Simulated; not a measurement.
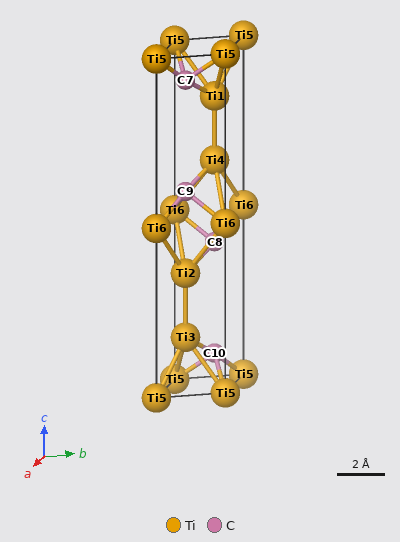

**Figure 1.** The structure (ball-and-stick view of the cell of the calculation, seen slightly off an axis; atoms are numbered from 1 in the order of the input).

**Run report: Ti3C2, band-structure calculation**

The run: band-structure calculation of Ti3C2 (P6₃/mmc, 10 atoms in the cell). Method and program: DFT PBE, scalar-relativistic, plane waves, PAW, no spin polarisation.

The structure derives from a Materials Project entry. Figures and captions count atoms from 1; the log counts them from 0 in places.

### Output
```
scf.n_extra_bands = 25 over 44 filled bands (N_el = 88.0): the run solves 69 bands
Engine: dft, aarch64-unknown-linux-gnu
Pseudopotentials: kind: paw
Pseudopotential: Ti, paw, valence charge 12, recommended cutoff 420 eV (normal), Ti.paw
Pseudopotential: C, paw, valence charge 4, recommended cutoff 420 eV (normal), C.paw
Functional definition: PBE
  parameter kappa = 0.804
  parameter beta = 0.06672455060314922
  exchange = pbe_x(kappa = kappa, mu = beta*pi^2/3)
  correlation = pbe_c(beta = beta)
Crystal: 10 atoms, lattice volume = 123.877 Å³
Basis set: ecut = 420 eV, 2391 PW (Γ), exchange–correlation on 48×48×216 points (8 copies of the dense FFT grid, shifted against one another)
Bands: 69, of which v1, the nominal top of the filled ones, is band 44 counted from 1 (43 counted from 0)
Symmetry: 24 space group operations
Space group: P63/mmc (ITA 194), of the structure as read, at distance tolerance 5.0e-5 Å
k-points: 57 of 576
Non-local potential: Ti, projectors of the file, l = 0: 3, l = 1: 2, l = 2: 3, l = 3: 1
Non-local potential: C, projectors of the file, l = 0: 2, l = 1: 2, l = 2: 1
PAW form: soft (Blöchl's): semilocal exchange-correlation on the pseudo side does not see the compensation charge
PAW one-centre angular grid: Ti, 590 points (default); XC on 64 Gauss nodes
PAW one-centre angular grid: C, 110 points (default); XC on 64 Gauss nodes
Initial density: superposition of atomic densities (neutral atoms: chi_scale 0, normalization atom), corrected by the library's trained network
Initial wavefunctions: pseudopotential atomic-orbital guess
Functional: x = pbe(κ = 0.804, μ = 0.2195149727645171), c = pbe(β = 0.06672455060314922)
SCF iter   1: F=—  HF=-16008.825430 eV  |F-HF|=—  |Δ(HF+E_count)|=         —  Δρ=6.44e-3  dr2=3.55e-2  ethr=1.77e-3  ⟨swp⟩=5.0  Hψ=14151  notcnv=0  defer=57
preconditioner: auto → Kerker (q_TF=auto, 2.577 Å⁻¹)  [metal: Δε(μ)=0.047 eV  Ē_g=7.213 eV  σ=0.100 eV  W_gap=0.26  n_scr=42 (ndim 8)  ℏωp=21.1 eV  f_vac=0.000  D(μ)=2.42/eV (n_scr^D=8)]
SCF iter   2: F=—  HF=-16008.823866 eV  |F-HF|=—  |Δ(HF+E_count)|=   1.56e-3  Δρ=3.86e-3  dr2=1.50e-2  ethr=4.03e-5  ⟨swp⟩=1.3  Hψ=4624  notcnv=0  defer=100
SCF iter   3: F=—  HF=-16008.824108 eV  |F-HF|=—  |Δ(HF+E_count)|=   2.43e-4  Δρ=7.01e-4  dr2=9.12e-4  ethr=1.70e-5  ⟨swp⟩=2.1  Hψ=3344  notcnv=0  defer=100
SCF iter   4: F=—  HF=-16008.824050 eV  |F-HF|=—  |Δ(HF+E_count)|=   5.83e-5  Δρ=2.02e-4  dr2=1.03e-4  ethr=1.04e-6  ⟨swp⟩=2.0  Hψ=3140  notcnv=0  defer=100
SCF iter   5: F=—  HF=-16008.824042 eV  |F-HF|=—  |Δ(HF+E_count)|=   8.20e-6  Δρ=4.44e-5  dr2=9.65e-6  ethr=1.17e-7  ⟨swp⟩=2.2  Hψ=3570  notcnv=0  defer=100
SCF iter   6: F=—  HF=-16008.823951 eV  |F-HF|=—  |Δ(HF+E_count)|=   9.08e-5  Δρ=1.27e-5  dr2=8.71e-7  ethr=1.10e-8  ⟨swp⟩=2.2  Hψ=3477  notcnv=0  defer=100
SCF iter   7: F=-16008.823951 eV  HF=-16008.823951 eV  |F-HF|=4.43e-8  |Δ(HF+E_count)|=   1.47e-7  Δρ=4.91e-6  dr2=6.59e-8  ethr=1.14e-10  ⟨swp⟩=10.6  Hψ=22908  notcnv=0
SCF 1 converged in 7 iterations: F = -16008.823951 eV  dr2 = 6.59e-8
  greatest PAW one-centre occupation: 0.999 electrons in one spin orbital (limit 2), on the Ti atom at site 4 (counted from 0), in its partial waves of l = 0
```

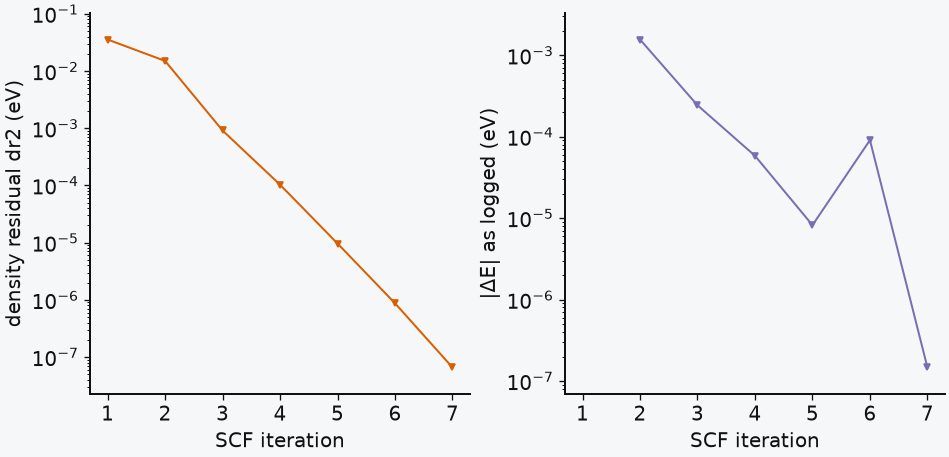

**Figure 2.** Convergence of the self-consistent field: density residual dr2 and size of the energy change against the SCF iteration. The residual falls at every step.

```
NSCF: frozen V_eff on 129 k-points
NSCF: frozen V_eff on 148 k-points
SCF converged after 7 iterations
Free energy (F): -16008.823951 eV
Harris-Foulkes:  -16008.823951 eV  (|F-HF|=4.43e-8)
Internal energy: -16008.811370 eV  (E = F + TS)
E sigma→0 (E₀):  -16008.817660 eV
Entropy (-TS):   -0.012581 eV (-1.258 meV/atom)
Fermi energy:    13.492009 eV
--- Per-component energies (eV) ---
  E_band       = -864.092940
  E_kinetic    = 1996.929421
  E_local      = -5783.624289  (includes V_loc(G=0)·N_el)
  E_nonlocal   = 146.155404
  E_hartree    = 2400.674437
  E_xc         = -784.372500
  E_vxc        = -979.924734  (∫ρ·V_xc dr)
  E_paw        = -6677.713899  (= ΣΔE_a)
  E_vpaw       = -1044.979667  (= ΣTr[D̂ρ^β])
  E_aug_tail   = 0.000843  (compensation charges beyond the density's cutoff)
  E_ewald      = -7306.860788
  E_smearing   = -0.012581  (= −TS)
  E_closure    = 0.000000  (closes the sum)
  Σ components = -16008.823951   (vs F -16008.823951, Δ=0.00e0)
--- Forces (eV/Å), atoms counted from 1 ---
  atom   1  Ti    -0.00000000    -0.00000000    -0.00122816
  atom   2  Ti     0.00000000     0.00000000    -0.00122816
  atom   3  Ti    -0.00000000     0.00000000     0.00122816
  atom   4  Ti    -0.00000000    -0.00000000     0.00122816
  atom   5  Ti    -0.00000000    -0.00000000     0.00000000
  atom   6  Ti    -0.00000000     0.00000000     0.00000000
  atom   7  C      0.00000000     0.00000000     0.00077483
  atom   8  C      0.00000000    -0.00000000     0.00077483
  atom   9  C      0.00000000     0.00000000    -0.00077483
  atom  10  C     -0.00000000    -0.00000000    -0.00077483
  max |Σ_I F_I| component: 4.63e-17 eV/Å
--- Stress (GPa, compression-positive) ---
        0.024324       0.000000      -0.000000
       -0.000000       0.024324       0.000000
       -0.000000       0.000000       0.020045
  P = ⅓ Tr σ = 0.0229 GPa (0.229 kbar)
--- Band table (eV; the first three rows and the last of 57) ---
  k-point 0: bands = ["-43.4885", "-43.4798", "-43.4648", "-43.4548", "-43.2962", "-43.2949", "-20.0929", "-19.9675", "-19.9557", "-19.7617", "-19.5521", "-19.5521", "-19.5500", "-19.5476", "-19.5476", "-19.5346", "-19.5346", "-19.5296", "-19.5296", "-19.4810", "-19.3772", "-19.3772", "-19.3766", "-19.3766", "1.3763", "1.4474", "2.7852", "2.9172", "7.5600", "7.9483", "9.7535", "10.4432", "10.4432", "10.4822", "10.4822", "10.6412", "11.3412", "11.5763", "11.5763", "11.6634", "11.6634", "11.7732", "13.7141", "13.8266", "13.8266", "13.9584", "13.9584", "13.9777", "14.7247", "14.7247", "14.8482", "14.8482", "15.0700", "15.0700", "15.1808", "15.1808", "15.8451", "15.8451", "16.1380", "16.1380", "16.8625", "16.8768", "17.2455", "17.4522", "18.2578", "18.2578", "18.5759", "18.5759", "20.0378"]
  k-point 1: bands = ["-43.4876", "-43.4816", "-43.4628", "-43.4559", "-43.2960", "-43.2951", "-20.0839", "-20.0160", "-19.8995", "-19.7843", "-19.5515", "-19.5515", "-19.5484", "-19.5484", "-19.5363", "-19.5337", "-19.5337", "-19.5302", "-19.5302", "-19.4888", "-19.3771", "-19.3771", "-19.3767", "-19.3767", "1.3861", "1.4363", "2.8050", "2.8983", "7.6082", "7.8798", "9.8690", "10.4486", "10.4486", "10.4695", "10.4761", "10.4761", "11.4559", "11.5891", "11.5891", "11.6507", "11.6507", "11.7371", "13.7511", "13.8426", "13.8426", "13.9347", "13.9347", "13.9377", "14.7658", "14.7658", "14.8554", "14.8554", "15.0588", "15.0588", "15.1293", "15.1293", "15.9002", "15.9002", "16.1026", "16.1026", "16.8601", "16.8693", "17.2791", "17.4241", "18.3024", "18.3024", "18.5267", "18.5267", "20.1097"]
  k-point 2: bands = ["-43.4850", "-43.4850", "-43.4589", "-43.4589", "-43.2956", "-43.2956", "-20.0577", "-20.0577", "-19.8369", "-19.8369", "-19.5501", "-19.5501", "-19.5501", "-19.5501", "-19.5318", "-19.5318", "-19.5318", "-19.5318", "-19.5099", "-19.5099", "-19.3769", "-19.3769", "-19.3769", "-19.3769", "1.4105", "1.4105", "2.8521", "2.8521", "7.7344", "7.7344", "10.1496", "10.1496", "10.4620", "10.4620", "10.4620", "10.4620", "11.6200", "11.6200", "11.6200", "11.6200", "11.6267", "11.6267", "13.8428", "13.8428", "13.8850", "13.8850", "13.8850", "13.8850", "14.8396", "14.8396", "14.8396", "14.8396", "15.0589", "15.0589", "15.0589", "15.0589", "16.0102", "16.0102", "16.0102", "16.0102", "16.8601", "16.8601", "17.3542", "17.3542", "18.4124", "18.4124", "18.4124", "18.4124", "20.2770"]
  k-point 56: bands = ["-43.4276", "-43.4276", "-43.4036", "-43.4036", "-43.2528", "-43.2528", "-19.9307", "-19.9307", "-19.8495", "-19.8495", "-19.8424", "-19.8424", "-19.8047", "-19.8047", "-19.7649", "-19.7649", "-19.7521", "-19.7521", "-19.5793", "-19.5793", "-19.5488", "-19.5488", "-19.5185", "-19.5185", "3.6237", "3.6237", "3.6305", "3.6305", "8.7828", "8.7828", "9.4920", "9.4920", "9.6273", "9.6273", "9.8918", "9.8918", "10.5354", "10.5354", "10.7186", "10.7186", "12.5445", "12.5445", "13.0289", "13.0289", "13.9982", "13.9982", "14.1665", "14.1665", "14.6813", "14.6813", "15.6255", "15.6255", "15.9696", "15.9696", "16.3123", "16.3123", "16.4130", "16.4130", "16.5412", "16.5412", "17.4741", "17.4741", "18.1333", "18.1333", "18.2525", "18.2525", "18.8412", "18.8412", "19.0218"]
--- Löwdin populations: 10 sites ---
  site symbol       q [e]
     0     Ti     11.4293
     1     Ti     11.4293
     2     Ti     11.4293
     3     Ti     11.4293
     4     Ti     11.2174
     5     Ti     11.2174
     6      C      4.8320
     7      C      4.8320
     8      C      4.8320
     9      C      4.8320
  spilling = 0.005908 (of n_electrons = 88.000000)
--- Bader charges: 10 sites ---
  site symbol  charge [e]  shift [e]
     0     Ti      1.0878     0.0001
     1     Ti      1.0878     0.0001
     2     Ti      1.0878     0.0001
     3     Ti      1.0878     0.0001
     4     Ti      1.6398     0.0008
     5     Ti      1.6398     0.0008
     6      C     -1.9077     0.0003
     7      C     -1.9077     0.0003
     8      C     -1.9077     0.0003
     9      C     -1.9077     0.0003
  estimated error of the sums over rays = 6.8e-4 e
```

### File bader_charges.tsv
```
# site	symbol	x_ang	y_ang	z_ang	partial_charge_e	electrons	volume_ang3	relative_density_drop	shared_charge_e	partial_wave_shift_e
# quadrature_error_electrons = 6.8e-4
0	Ti	0.0000	1.7739	12.7956	1.08782	20.91218	13.78	-	1.08782	0.00009
1	Ti	1.5362	0.8869	5.2192	1.08781	20.91219	13.78	-	1.08781	0.00009
2	Ti	1.5362	0.8869	2.3572	1.08782	20.91218	13.78	-	1.08782	0.00009
3	Ti	0.0000	1.7739	9.9336	1.08779	20.91221	13.78	-	1.08779	0.00009
4	Ti	0.0000	0.0000	0.0000	1.63980	20.36020	8.26	-	1.63980	0.00082
5	Ti	0.0000	0.0000	7.5764	1.63981	20.36019	8.26	-	1.63981	0.00082
6	C	1.5362	0.8869	13.8553	-1.90770	7.90770	13.06	-	-1.90770	0.00031
7	C	0.0000	1.7739	6.2789	-1.90771	7.90771	13.06	-	-1.90771	0.00031
8	C	1.5362	0.8869	8.8739	-1.90771	7.90771	13.06	-	-1.90771	0.00031
9	C	0.0000	1.7739	1.2975	-1.90774	7.90774	13.06	-	-1.90774	0.00031
```

### File populations.tsv
```
# site	symbol	l	j	q
# orbitals = lowdin
# n_electrons = 88.000000
# spilling = 0.005908
0	Ti	0_3S	-	1.903958
0	Ti	0_4S	-	0.666776
0	Ti	1_3P	-	5.977387
0	Ti	2_3D	-	2.881180
1	Ti	0_3S	-	1.903958
1	Ti	0_4S	-	0.666776
1	Ti	1_3P	-	5.977387
1	Ti	2_3D	-	2.881180
2	Ti	0_3S	-	1.903958
2	Ti	0_4S	-	0.666776
2	Ti	1_3P	-	5.977387
2	Ti	2_3D	-	2.881180
3	Ti	0_3S	-	1.903958
3	Ti	0_4S	-	0.666776
3	Ti	1_3P	-	5.977387
3	Ti	2_3D	-	2.881180
4	Ti	0_3S	-	1.883047
4	Ti	0_4S	-	0.507675
4	Ti	1_3P	-	5.986954
4	Ti	2_3D	-	2.839774
5	Ti	0_3S	-	1.883047
5	Ti	0_4S	-	0.507675
5	Ti	1_3P	-	5.986954
5	Ti	2_3D	-	2.839774
6	C	0_2S	-	1.374329
6	C	1_2P	-	3.457673
7	C	0_2S	-	1.374329
7	C	1_2P	-	3.457673
8	C	0_2S	-	1.374329
8	C	1_2P	-	3.457673
9	C	0_2S	-	1.374329
9	C	1_2P	-	3.457673
```

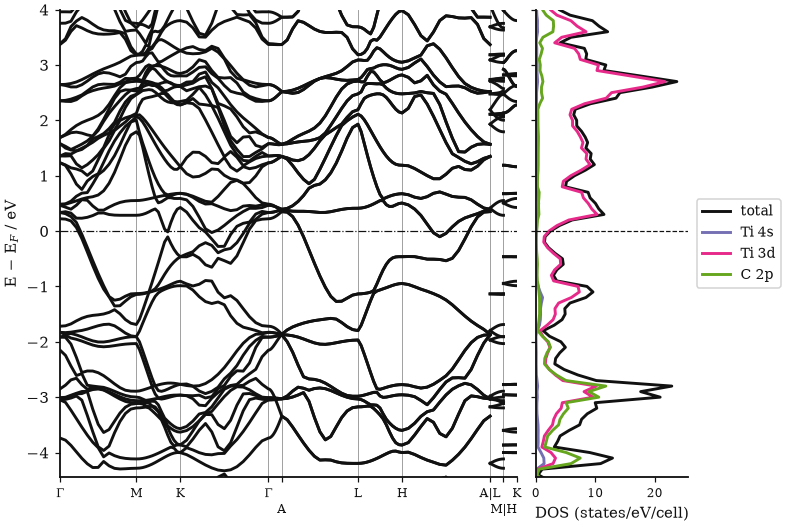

**Figure 3.** Band structure along Γ–M–K–Γ–A–L–H–A|L–M|H–K and density of states (projected on Löwdin-orthogonalised atomic shells), with energies from the Fermi level. Bands cross the Fermi level: a metal at this level of theory.

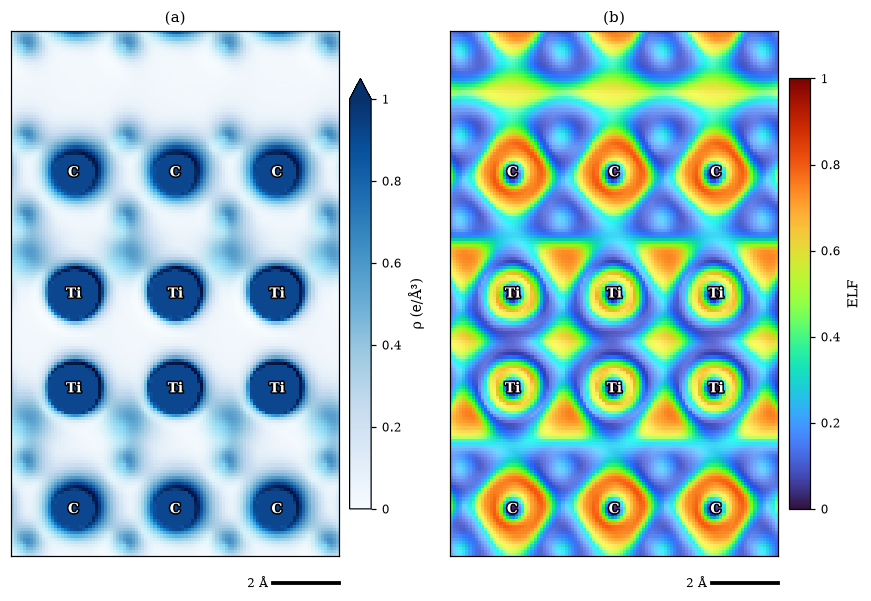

**Figure 4.** (a) valence pseudo-density; (b) ELF on the (010) plane of the conventional cell. Ti–Ti (2.86 Å): the density is about 0.13 e/Å³ at the midpoint; the ELF is about 0.10 at the midpoint (no localised pair between them). Away from the nuclei the density in this plane falls to 0.1 e/Å³ at its lowest. 5. The strong features right at Ti lie inside the PAW spheres (semicore, d or f shells) and say nothing about bonding. The fields are those of the smooth PAW valence density.

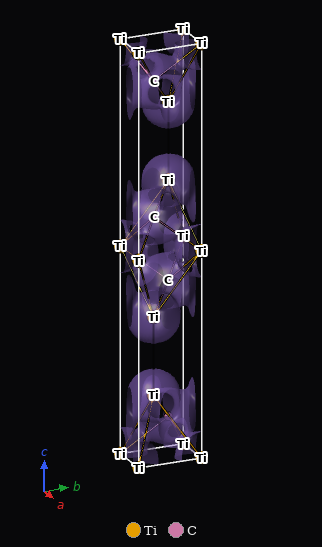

**Figure 5.** Isosurface of the valence electron density at 0.4 e/Å³ (purple), seen slightly off an axis. Sticks mark near contacts. The outline is the cell set on symmetry axes. At this value the density is joined into sheets; it holds about 80 % of the electrons treated as valence (semicore included). It is pinched off along the Ti–Ti (2.86 Å) and Ti–Ti (2.95 Å) contacts. On the grid the lowest density along these lines, outside the cores, is 0.63 e/Å³ (Ti–C, 2.07 Å), 0.13 e/Å³ (Ti–Ti, 2.86 Å), 0.46 e/Å³ (Ti–C, 2.20 Å) and 0.22 e/Å³ (Ti–Ti, 2.95 Å).

The run was set up as follows.

### Input
```yaml
crystal:
  lattice:
    - [3.0724398714, 0.0, 0.0]
    - [-1.5362199357, 2.6608109803, 0.0]
    - [0.0, 0.0, 15.1527791547]
  atoms:
    - { symbol: Ti, position: [0.3333333333, 0.6666666667, 0.8444374323] }
    - { symbol: Ti, position: [0.6666666667, 0.3333333333, 0.3444374323] }
    - { symbol: Ti, position: [0.6666666667, 0.3333333333, 0.1555625677] }
    - { symbol: Ti, position: [0.3333333333, 0.6666666667, 0.6555625677] }
    - { symbol: Ti, position: [0.0, 0.0, 0.0] }
    - { symbol: Ti, position: [0.0, 0.0, 0.5] }
    - { symbol: C, position: [0.6666666667, 0.3333333333, 0.9143740172] }
    - { symbol: C, position: [0.3333333333, 0.6666666667, 0.4143740172] }
    - { symbol: C, position: [0.6666666667, 0.3333333333, 0.5856259828] }
    - { symbol: C, position: [0.3333333333, 0.6666666667, 0.0856259828] }
basis:
  ecutwfc: 420
kpoints:
  mp_grid: { grid: [12, 12, 4] }
  band_path:
    path:
      - [[0.0, 0.0, 0.0], [0.5, 0.0, 0.0], [0.33333333, 0.33333333, 0.0], [0.0, 0.0, 0.0], [0.0, 0.0, 0.5], [0.5, 0.0, 0.5], [0.33333333, 0.33333333, 0.5], [0.0, 0.0, 0.5]]
      - [[0.5, 0.0, 0.5], [0.5, 0.0, 0.0]]
      - [[0.33333333, 0.33333333, 0.5], [0.33333333, 0.33333333, 0.0]]
    npoints: 14
hamiltonian:
  xc: pbe
scf:
  occupations: { method: gaussian, width: 0.1 }
  n_extra_bands: 25
output:
  forces: true
  stress: true
  eigenvalues: true
  populations: true
  dos: { projected: true, de: 0.02, nscf_kmesh: { grid: [18, 18, 6] } }
  bader: true
  write_density: true
  write_potential: true
  elf: true
  volumetric_format: npy
```

Run as:
```bash
dft run input.yaml --threads 2 --pin off --max-ram 5120MiB --backend cpu --events-out ev --progress --plain --runs-dir out
```

### Results in brief

| quantity | value |
| --- | --- |
| outcome | converged |
| space group (tolerance 0.01 Å) | P6₃/mmc (194) |
| electrons treated | 88 |
| free energy | −16008.8240 eV |
| Fermi energy | 13.492 eV |
| gap on the k-point mesh | none (metallic) |
| pressure | 0.02 GPa |
| largest force (length of the vector) | 0.001 eV/Å |
| hardware | 2 threads of Arm Neoverse V2, 24 GiB of memory available, shared host |
| wall time | 89 s (CPU time 2.9 min) |
| peak memory | 0.94 GiB |
